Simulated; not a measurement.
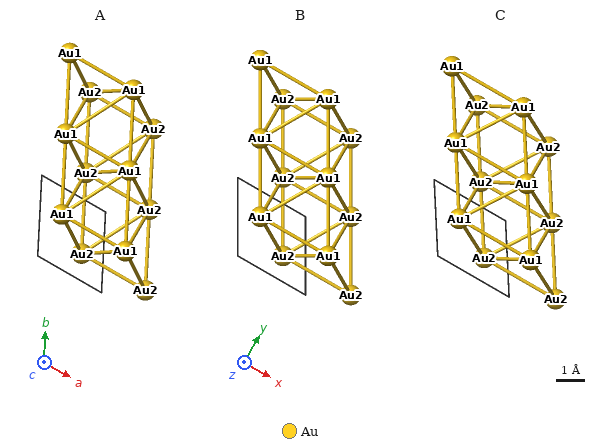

A scan of solid Au (P6_3/mmc) along one coordinate. x, y and z are the Cartesian axes of the input. Style: ball-and-stick. Shown: the cell of the calculation, repeated 2 × 3 × 2 with one cell outlined, along the c axis.

The calculation used DFT PBEsol, scalar-relativistic, plane waves, PAW. Settings: plane-wave cutoff 420 eV; k-point mesh 24 × 24 × 12; occupations gaussian; smearing width 0.15 eV; no spin polarisation. Energies (free energies at the smearing named) are counted from the relaxed crystal.

### Which coordinate changes from frame to frame?

The cell is strained along x and oppositely along y, with the atoms kept at their fractional coordinates. In the frames the strain is −0.06 (A), 0.00 (B), 0.0525 (C). Their energies are 37.4 meV/atom, 0.0 meV/atom, 12.3 meV/atom.

Timing: 10 of the runs behind this (PBEsol single point; inputs of 2 atoms) took 6.2 to 21 s of wall time each (median 16 s), on one thread of Intel Xeon 6975P-C (Granite Rapids). The hosts were shared, so the times are rough. The program was a development build.
